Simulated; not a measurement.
Run report: Ba$_{8}$Ti$_{8}$BO$_{24}$ (charge +1), single-point calculation (part 1 of 2)

System: Ba$_{8}$Ti$_{8}$BO$_{24}$ (defect cell, 41 atoms in the cell, total charge +1).
Method: DFT PBE, scalar-relativistic, plane waves, PAW, spin-polarised.

The structure derives from an entry of the Crystallography Open Database.

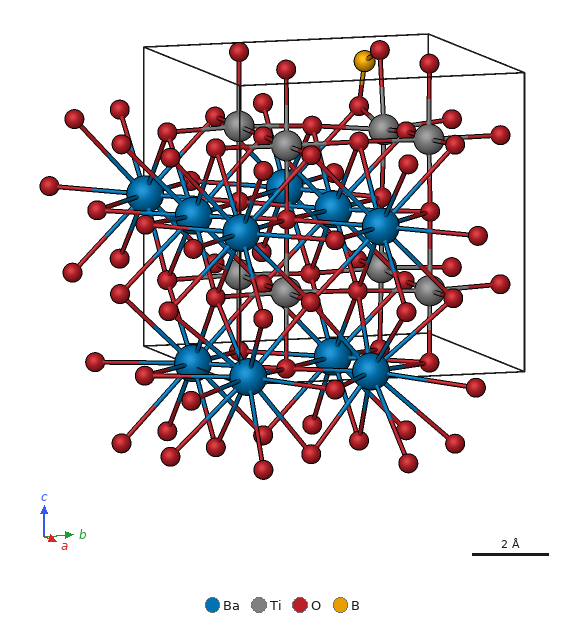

*The structure (ball-and-stick view of the cell of the calculation, seen slightly off an axis; bonded neighbours outside the cell are drawn too). An atom can appear more than once, as a periodic image.*

**Summary**

```json
{"quantity": "outcome", "value": "converged"}
{"quantity": "electrons treated", "value": "322"}
{"quantity": "free energy", "value": "−81440.7997 eV"}
{"quantity": "Fermi energy", "value": "12.514 eV"}
{"quantity": "gap on the k-point mesh", "value": "none (metallic)"}
{"quantity": "net moment of the cell", "value": "−1.92 μB"}
{"quantity": "integrated absolute moment", "value": "2.29 μB"}
{"quantity": "largest force (length of the vector)", "value": "0.314 eV/Å"}
{"quantity": "hardware", "value": "4 threads of Arm Neoverse V1, 24 GiB of memory available, shared host"}
{"quantity": "wall time", "value": "3.7 min (CPU time 15 min)"}
{"quantity": "peak memory", "value": "3.1 GiB"}
```

**Remarks**

The cell is charged and computed with a neutralising background, so its energy and pressure depend on the cell and aren't those of a real crystal.

**Input file**
```yaml
crystal:
  lattice:
    - [7.9996, 0.0, 0.0]
    - [0.0, 7.9996, 0.0]
    - [0.0, 0.0, 8.036]
  atoms:
    - { symbol: Ba, position: [-0.0176744059, 0.0352212535, 0.0216264247], spin: 0.2 }
    - { symbol: Ba, position: [-0.0030417886, 0.0057441559, 0.5070123829] }
    - { symbol: Ba, position: [-0.0176722066, 0.4666995687, 0.0216012153], spin: 0.2 }
    - { symbol: Ba, position: [-0.0031041916, 0.4962129945, 0.507044193] }
    - { symbol: Ba, position: [0.4965836283, 0.0056981618, 0.0067266076] }
    - { symbol: Ba, position: [0.5029418574, 0.0056425445, 0.5008777416] }
    - { symbol: Ba, position: [0.496547187, 0.4962578907, 0.0067814743] }
    - { symbol: Ba, position: [0.5028888245, 0.4960920768, 0.500936226] }
    - { symbol: Ti, position: [0.2487488154, 0.2509194652, 0.2605139556] }
    - { symbol: Ti, position: [0.2480860803, 0.2508474961, 0.7557637808] }
    - { symbol: Ti, position: [0.2479168748, 0.7508711356, 0.261870097] }
    - { symbol: Ti, position: [0.2764583078, 0.7508805886, 0.7270828186] }
    - { symbol: Ti, position: [0.7395053958, 0.2509306449, 0.2645840773], spin: -0.06 }
    - { symbol: Ti, position: [0.7436540669, 0.2509391964, 0.7551274349] }
    - { symbol: Ti, position: [0.7525673131, 0.7508975237, 0.2496248966] }
    - { symbol: Ti, position: [0.7426721123, 0.7508883147, 0.7547960642] }
    - { symbol: O, position: [0.247609313, 0.2510553707, 0.0045709882] }
    - { symbol: O, position: [0.2486865377, 0.2508337686, 0.5042815266] }
    - { symbol: O, position: [0.2327272882, 0.7506382607, -0.012859222], spin: 0.2 }
    - { symbol: O, position: [0.2530659614, 0.7509814175, 0.4977410431] }
    - { symbol: O, position: [0.7389683299, 0.2508532978, 0.0091556267] }
    - { symbol: O, position: [0.7453097297, 0.2509184817, 0.5084781091] }
    - { symbol: O, position: [0.7481780592, 0.7509006578, 0.0083612501], spin: 0.2 }
    - { symbol: O, position: [0.7561174438, 0.7508896638, 0.5142741964] }
    - { symbol: O, position: [0.2453363623, -0.0007404004, 0.2521630637] }
    - { symbol: O, position: [0.2554184493, -0.0036458908, 0.7481779911] }
    - { symbol: O, position: [0.2452681667, 0.5025083634, 0.2524244921] }
    - { symbol: O, position: [0.2555891729, 0.5055016772, 0.7480004788] }
    - { symbol: O, position: [0.7447641633, 0.0013969686, 0.2592434843] }
    - { symbol: O, position: [0.7519471172, -0.0007362688, 0.7588277253] }
    - { symbol: O, position: [0.7447760447, 0.5004059444, 0.2592313911] }
    - { symbol: O, position: [0.7516936257, 0.5024818482, 0.7588996517] }
    - { symbol: O, position: [-0.0052710261, 0.2508568991, 0.2646039663] }
    - { symbol: O, position: [-0.0009252581, 0.2510504767, 0.7564254394] }
    - { symbol: O, position: [-0.0037277164, 0.7509098427, 0.2559472049], spin: 0.2 }
    - { symbol: O, position: [0.0164066716, 0.7506475827, 0.7720331224], spin: 0.2 }
    - { symbol: O, position: [0.495392085, 0.2509231487, 0.258750764] }
    - { symbol: O, position: [0.4993882467, 0.2508357429, 0.7550328289] }
    - { symbol: O, position: [0.4909575235, 0.7508971212, 0.2482652619] }
    - { symbol: O, position: [0.5063051793, 0.7509652049, 0.7509374227] }
    - { symbol: B, position: [0.0742553019, 0.7510016318, -0.0701786553], spin: -0.12 }
magnetization:
  spin_polarized: true
total_charge: 1
basis:
  ecutwfc: 420
  fft_grid_basis: typed
kpoints:
  mp_grid: { grid: [2, 2, 2] }
hamiltonian:
  xc: pbe
  pseudopotentials: { kind: paw }
scf:
  occupations: { method: gaussian, width: 0.05 }
output:
  forces: true
  stress: false
  eigenvalues: true
  bader: true
  write_density: true
  volumetric_format: npy
  populations: true
```

Command:
```bash
dft run input.yaml --threads 4 --pin off --max-ram 10240MiB --backend cpu --events-out ev --progress --plain --runs-dir out
```

**Output**
```
Engine: dft, aarch64-unknown-linux-gnu
Pseudopotentials: kind: paw
Pseudopotential: Ba, paw, valence charge 10, recommended cutoff 420 eV (normal), Ba.paw
Pseudopotential: Ti, paw, valence charge 12, recommended cutoff 420 eV (normal), Ti.paw
Pseudopotential: O, paw, valence charge 6, recommended cutoff 420 eV (normal), O.paw
Pseudopotential: B, paw, valence charge 3, recommended cutoff 420 eV (normal), B.paw
Functional definition: PBE
  parameter kappa = 0.804
  parameter beta = 0.06672455060314922
  exchange = pbe_x(kappa = kappa, mu = beta*pi^2/3)
  correlation = pbe_c(beta = beta)
Crystal: 41 atoms, lattice volume = 514.253 Å³
Basis set: ecut = 420 eV, 10011 PW (Γ), exchange–correlation on 108×108×108 points (8 copies of the dense FFT grid, shifted against one another)
Bands: 203, of which v1, the nominal top of the filled ones, is band 161 counted from 1 (160 counted from 0)
Symmetry: 1 space group operations
Space group: P1 (ITA 1), of the structure as read, at distance tolerance 8.0e-5 Å
Magnetic group: BNS 1.1 (UNI 1), of the structure as read, at distance tolerance 8.0e-5 Å
k-points: 8
Non-local potential: Ba, projectors of the file, l = 0: 3, l = 1: 2, l = 2: 2, l = 3: 2
Non-local potential: Ti, projectors of the file, l = 0: 3, l = 1: 2, l = 2: 3, l = 3: 1
Non-local potential: O, projectors of the file, l = 0: 2, l = 1: 2, l = 2: 1
Non-local potential: B, projectors of the file, l = 0: 2, l = 1: 2, l = 2: 1
PAW form: soft (Blöchl's): semilocal exchange-correlation on the pseudo side does not see the compensation charge
PAW one-centre angular grid: Ba, 194 points (default); XC on 64 Gauss nodes
PAW one-centre angular grid: Ti, 590 points (default); XC on 64 Gauss nodes
PAW one-centre angular grid: O, 110 points (default); XC on 64 Gauss nodes
PAW one-centre angular grid: B, 110 points (default); XC on 64 Gauss nodes
Initial density: superposition of atomic densities (chi_scale 0.1, normalization cell, long waves kept (reshape's long-wave potential 0.09 eV rms))
Starting moments: Σ|m| = 1.38 μB on 8 of 41 sites
Initial wavefunctions: pseudopotential atomic-orbital guess
Functional: x = pbe(κ = 0.804, μ = 0.2195149727645171), c = pbe(β = 0.06672455060314922)
SCF iter   1: F=—  HF=-81435.476119 eV  |F-HF|=—  |Δ(HF+E_count)|=         —  Δρ=3.01e-2 (↑3.01e-2 ↓2.58e-2)  dr2=3.00e1  dr2_m=1.13e-1  M=0.012 μB ∫|m|=0.185 μB  β_m=0.30  ethr=3.10e-3  ⟨swp⟩=5.8  Hψ=13687  notcnv=0  defer=114
Mixer restart at iter 1: flushing history
preconditioner: auto → Kerker (q_TF=auto, 2.524 Å⁻¹)  [metal: Δε(μ)=0.013 eV  Ē_g=11.493 eV  σ=0.050 eV  W_gap=0.14  n_scr=146 (ndim 8)  ℏωp=25.5 eV  f_vac=0.000  D(μ)=9.55/eV (n_scr^D=56)]
spin=Collinear: Kerker preconditioning applied to the charge; magnetization (m = ρ↑ − ρ↓) channel mixes plain (no charge-response kernel on spin).
SCF iter   2: F=—  HF=-81435.590061 eV  |F-HF|=—  |Δ(HF+E_count)|=   1.14e-1  Δρ=1.95e-2 (↑1.95e-2 ↓1.80e-2)  dr2=1.76e1  dr2_m=6.13e-2  M=0.009 μB ∫|m|=0.142 μB  β_m=0.60  ethr=3.10e-3  ⟨swp⟩=2.6  Hψ=5015  notcnv=0  defer=571
SCF iter   3: F=—  HF=-81440.614098 eV  |F-HF|=—  |Δ(HF+E_count)|=    5.02e0  Δρ=8.32e-3 (↑8.13e-3 ↓8.32e-3)  dr2=3.39e0  dr2_m=2.23e-3  M=-0.010 μB ∫|m|=0.047 μB  β_m=0.67  ethr=3.10e-3  ⟨swp⟩=3.1  Hψ=5401  notcnv=0  defer=554
SCF iter   4: F=—  HF=-81440.789044 eV  |F-HF|=—  |Δ(HF+E_count)|=   1.75e-1  Δρ=6.48e-3 (↑5.90e-3 ↓6.48e-3)  dr2=1.29e0  dr2_m=2.33e-3  M=-0.127 μB ∫|m|=0.128 μB  β_m=0.69  ethr=1.05e-3  ⟨swp⟩=3.1  Hψ=5913  notcnv=0  defer=544
SCF iter   5: F=—  HF=-81440.692068 eV  |F-HF|=—  |Δ(HF+E_count)|=   9.70e-2  Δρ=4.63e-3 (↑4.63e-3 ↓4.61e-3)  dr2=7.87e-1  dr2_m=3.19e-3  M=-0.190 μB ∫|m|=0.227 μB  β_m=0.64  ethr=3.99e-4  ⟨swp⟩=3.2  Hψ=6058  notcnv=0  defer=544
SCF iter   6: F=—  HF=-81440.678803 eV  |F-HF|=—  |Δ(HF+E_count)|=   1.33e-2  Δρ=2.83e-3 (↑2.83e-3 ↓2.71e-3)  dr2=3.16e-1  dr2_m=6.09e-3  M=-0.377 μB ∫|m|=0.385 μB  β_m=0.57  ethr=2.45e-4  ⟨swp⟩=2.8  Hψ=4178  notcnv=0  defer=546
SCF iter   7: F=—  HF=-81440.675128 eV  |F-HF|=—  |Δ(HF+E_count)|=   3.67e-3  Δρ=2.34e-3 (↑2.34e-3 ↓2.21e-3)  dr2=5.25e-2  dr2_m=2.04e-2  M=-0.630 μB ∫|m|=0.642 μB  β_m=0.79  ethr=9.82e-5  ⟨swp⟩=2.1  Hψ=3616  notcnv=0  defer=546
SCF iter   8: F=—  HF=-81440.754960 eV  |F-HF|=—  |Δ(HF+E_count)|=   7.98e-2  Δρ=3.55e-3 (↑2.57e-3 ↓3.55e-3)  dr2=1.20e-1  dr2_m=3.15e-2  M=-1.092 μB ∫|m|=1.120 μB  β_m=0.89  ethr=1.63e-5  ⟨swp⟩=3.2  Hψ=6265  notcnv=0  defer=530
SCF iter   9: F=—  HF=-81440.795489 eV  |F-HF|=—  |Δ(HF+E_count)|=   4.05e-2  Δρ=1.95e-3 (↑1.39e-3 ↓1.95e-3)  dr2=8.00e-2  dr2_m=2.45e-3  M=-1.244 μB ∫|m|=1.321 μB  β_m=0.86  ethr=1.63e-5  ⟨swp⟩=3.2  Hψ=6785  notcnv=0  defer=531
SCF iter  10: F=—  HF=-81440.793627 eV  |F-HF|=—  |Δ(HF+E_count)|=   1.86e-3  Δρ=1.96e-3 (↑1.96e-3 ↓1.72e-3)  dr2=7.91e-2  dr2_m=4.33e-3  M=-1.386 μB ∫|m|=1.514 μB  β_m=0.67  ethr=1.63e-5  ⟨swp⟩=2.6  Hψ=6094  notcnv=0  defer=533
SCF iter  11: F=—  HF=-81440.791487 eV  |F-HF|=—  |Δ(HF+E_count)|=   2.14e-3  Δρ=1.09e-3 (↑1.09e-3 ↓7.27e-4)  dr2=7.61e-3  dr2_m=2.88e-3  M=-1.458 μB ∫|m|=1.588 μB  β_m=0.83  ethr=1.63e-5  ⟨swp⟩=2.0  Hψ=4985  notcnv=0  defer=533
SCF iter  12: F=—  HF=-81440.793543 eV  |F-HF|=—  |Δ(HF+E_count)|=   2.06e-3  Δρ=9.28e-4 (↑6.83e-4 ↓9.28e-4)  dr2=2.91e-3  dr2_m=2.70e-3  M=-1.562 μB ∫|m|=1.722 μB  β_m=0.92  ethr=2.36e-6  ⟨swp⟩=2.0  Hψ=5801  notcnv=0  defer=533
SCF iter  13: F=—  HF=-81440.796837 eV  |F-HF|=—  |Δ(HF+E_count)|=   3.29e-3  Δρ=7.29e-4 (↑7.29e-4 ↓5.25e-4)  dr2=2.39e-3  dr2_m=1.44e-3  M=-1.747 μB ∫|m|=1.986 μB  β_m=0.67  ethr=9.03e-7  ⟨swp⟩=2.0  Hψ=5918  notcnv=0  defer=534
SCF iter  14: F=—  HF=-81440.798214 eV  |F-HF|=—  |Δ(HF+E_count)|=   1.38e-3  Δρ=4.55e-4 (↑2.55e-4 ↓4.55e-4)  dr2=1.44e-3  dr2_m=4.28e-4  M=-1.851 μB ∫|m|=2.166 μB  β_m=0.88  ethr=7.43e-7  ⟨swp⟩=2.0  Hψ=5855  notcnv=0  defer=533
SCF iter  15: F=—  HF=-81440.798632 eV  |F-HF|=—  |Δ(HF+E_count)|=   4.17e-4  Δρ=3.59e-4 (↑1.99e-4 ↓3.59e-4)  dr2=1.48e-3  dr2_m=1.38e-4  M=-1.897 μB ∫|m|=2.253 μB  β_m=0.80  ethr=4.47e-7  ⟨swp⟩=2.0  Hψ=5819  notcnv=0  defer=533
SCF iter  16: F=—  HF=-81440.798516 eV  |F-HF|=—  |Δ(HF+E_count)|=   1.16e-4  Δρ=1.31e-4 (↑1.31e-4 ↓1.26e-4)  dr2=1.75e-4  dr2_m=5.12e-5  M=-1.896 μB ∫|m|=2.249 μB  β_m=0.81  ethr=4.47e-7  ⟨swp⟩=2.0  Hψ=5096  notcnv=0  defer=534
SCF iter  17: F=—  HF=-81440.798549 eV  |F-HF|=—  |Δ(HF+E_count)|=   3.29e-5  Δρ=7.70e-5 (↑5.98e-5 ↓7.70e-5)  dr2=8.12e-5  dr2_m=7.92e-6  M=-1.910 μB ∫|m|=2.278 μB  β_m=0.77  ethr=5.45e-8  ⟨swp⟩=2.0  Hψ=5824  notcnv=0  defer=534
SCF iter  18: F=—  HF=-81440.799721 eV  |F-HF|=—  |Δ(HF+E_count)|=   1.17e-3  Δρ=3.41e-5 (↑3.41e-5 ↓3.05e-5)  dr2=2.25e-5  dr2_m=9.26e-7  M=-1.915 μB ∫|m|=2.289 μB  β_m=0.76  ethr=2.52e-8  ⟨swp⟩=2.0  Hψ=5826  notcnv=0  defer=534
SCF iter  19: F=—  HF=-81440.799721 eV  |F-HF|=—  |Δ(HF+E_count)|=   6.82e-8  Δρ=2.41e-5 (↑1.48e-5 ↓2.41e-5)  dr2=8.73e-6  dr2_m=6.68e-7  M=-1.915 μB ∫|m|=2.288 μB  β_m=0.73  ethr=6.98e-9  ⟨swp⟩=2.0  Hψ=5605  notcnv=0  defer=534
SCF iter  20: F=—  HF=-81440.799721 eV  |F-HF|=—  |Δ(HF+E_count)|=   3.63e-7  Δρ=8.57e-6 (↑8.29e-6 ↓8.57e-6)  dr2=2.25e-6  dr2_m=5.47e-8  M=-1.915 μB ∫|m|=2.289 μB  β_m=0.69  ethr=2.71e-9  ⟨swp⟩=2.0  Hψ=4909  notcnv=0  defer=534
SCF iter  21: F=—  HF=-81440.799720 eV  |F-HF|=—  |Δ(HF+E_count)|=   1.90e-7  Δρ=6.36e-6 (↑3.36e-6 ↓6.36e-6)  dr2=7.44e-7  dr2_m=4.28e-8  M=-1.916 μB ∫|m|=2.290 μB  β_m=0.70  ethr=6.99e-10  ⟨swp⟩=2.1  Hψ=5601  notcnv=0  defer=534
SCF iter  22: F=—  HF=-81440.799720 eV  |F-HF|=—  |Δ(HF+E_count)|=   5.48e-8  Δρ=2.91e-6 (↑1.94e-6 ↓2.91e-6)  dr2=1.87e-7  dr2_m=1.20e-8  M=-1.916 μB ∫|m|=2.290 μB  β_m=0.83  ethr=2.31e-10  ⟨swp⟩=2.0  Hψ=4549  notcnv=0  defer=534
SCF iter  23: F=—  HF=-81440.799720 eV  |F-HF|=—  |Δ(HF+E_count)|=   1.96e-9  Δρ=2.40e-6 (↑1.93e-6 ↓2.40e-6)  dr2=1.51e-7  dr2_m=1.23e-9  M=-1.916 μB ∫|m|=2.290 μB  β_m=0.66  ethr=5.81e-11  ⟨swp⟩=2.0  Hψ=5826  notcnv=0  defer=534
SCF iter  24: F=—  HF=-81440.799720 eV  |F-HF|=—  |Δ(HF+E_count)|=   1.86e-8  Δρ=8.62e-7 (↑5.24e-7 ↓8.62e-7)  dr2=1.31e-8  dr2_m=1.36e-9  M=-1.916 μB ∫|m|=2.290 μB  β_m=0.83  ethr=3.11e-11  ⟨swp⟩=13.2  Hψ=19870  notcnv=0
SCF iter  25: F=-81440.799720 eV  HF=-81440.799720 eV  |F-HF|=5.18e-9  |Δ(HF+E_count)|=  6.40e-10  Δρ=6.34e-7 (↑4.08e-7 ↓6.34e-7)  dr2=6.14e-9  dr2_m=3.39e-10  M=-1.915 μB ∫|m|=2.289 μB  ethr=4.07e-12  ⟨swp⟩=3.0  Hψ=6949  notcnv=0
SCF 1 converged in 25 iterations: F = -81440.799720 eV  dr2 = 6.14e-9
  greatest PAW one-centre occupation: 0.999 electrons in one spin orbital (limit 2), on the Ti atom at site 8 (counted from 0), in its partial waves of l = 0
```

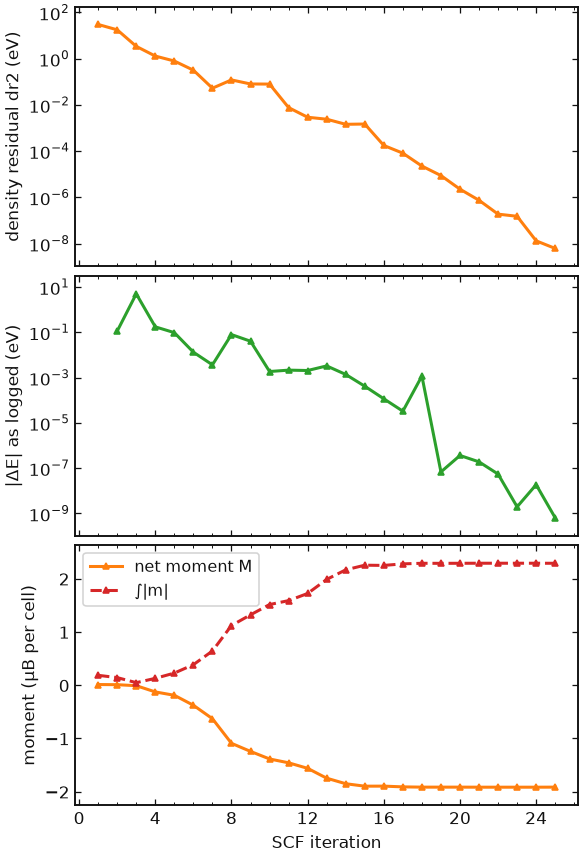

*Convergence of the self-consistent field: density residual dr2, size of the energy change and magnetic moment against the SCF iteration.*

The residual comes down, with one marked jump up, by a factor of about 2.5, at step 8. The net moment goes from 0.0 to −1.9 μB per cell.

```
SCF converged after 25 iterations
Magnetization: -1.9155 μB (160.0423 up, 161.9577 down)
Absolute magnetization: 2.2933 μB (∫|ρ↑−ρ↓|, with the PAW one-centre terms)
Spin contamination: 0.0100 ħ² per cell (⟨S²⟩ above its minimum at these occupations)
Per-site moments (μB) at R_I (Å): [(-0.028940717695854542, 1.0316242234375044), (-0.001994458617207814, 1.1401540829005945), (-0.028586688310630014, 1.031844775808398), (-0.002016448579754846, 1.140796862807437), (-0.0019638722082760507, 1.1376409718728775), (-0.0016683224537999356, 1.1307207361210345), (-0.001986084762762558, 1.1383097000673172), (-0.0016685078193142844, 1.131040448791025), (-0.10821803806037107, 0.8080530083431577), (-0.11608374416166864, 0.821699530049463), (-0.08943232010814536, 0.7820614876085), (-0.1122682722243935, 0.762567693785259), (-0.0980211658679874, 0.8057656976246439), (-0.10568087891911729, 0.8060370360986752), (-0.10066761445556477, 0.799883941477748), (-0.08619392560815278, 0.7800767913622483), (0.010109085199132681, 0.824760357216798), (0.010106287882896378, 0.8080530083431577), (-0.031482105899121066, 0.5563818086889428), (0.00029545572126946144, 0.7641424253406507), (0.0026425445608218587, 0.8422073468270719), (0.008351764813166398, 0.808698979418052), (0.0015016356887840932, 0.799883941477748), (0.004832310097579036, 0.7985274250100244), (0.00825069361706298, 0.8203165086527963), (0.01094832925536287, 0.8159938198931054), (0.008251430801810204, 0.820200627840725), (0.01097285158853069, 0.8155859156029782), (0.008101298101732714, 0.8237930340131132), (0.007983984234546656, 0.8202780246149038), (0.008102650759412921, 0.8236021771185056), (0.007985865423738725, 0.8203535376333104), (0.003008812371963413, 0.8383332264127047), (0.01018362693168438, 0.821699530049463), (0.0013261565466889218, 0.8044592276418487), (-0.031128666225005514, 0.5567908421642362), (0.00856884147554114, 0.8057656976246439), (0.010107259255414093, 0.8060370360986752), (0.005272592835751258, 0.8032610250954717), (1.9528574190026645e-5, 0.762567693785259), (-0.11799362666242902, 0.5563818086889428)]
Free energy (F): -81440.799720 eV
Harris-Foulkes:  -81440.799720 eV  (|F-HF|=5.18e-9)
Internal energy: -81440.790878 eV  (E = F + TS)
E sigma→0 (E₀):  -81440.795299 eV
Entropy (-TS):   -0.008843 eV (-0.216 meV/atom)
Fermi energy:    12.514195 eV
--- Per-component energies (eV) ---
  E_band       = -1074.225952
  E_kinetic    = 7813.476357
  E_local      = -16852.286133  (includes V_loc(G=0)·N_el)
  E_nonlocal   = 1645.422929
  E_hartree    = 6598.873399
  E_xc         = -3958.021311
  E_vxc        = -4400.040765  (∫ρ·V_xc dr)
  E_paw        = -54038.177454  (= ΣΔE_a)
  E_vpaw       = -2478.604770  (= ΣTr[D̂ρ^β])
  E_aug_tail   = 0.059423  (compensation charges beyond the density's cutoff)
  E_ewald      = -22650.138087
  E_smearing   = -0.008843  (= −TS)
  E_closure    = 0.000000  (closes the sum)
  E_deformation_potential = 21.887271  (in the stress; not in F)
  Σ components = -81440.799720   (vs F -81440.799720, Δ=0.00e0)
```
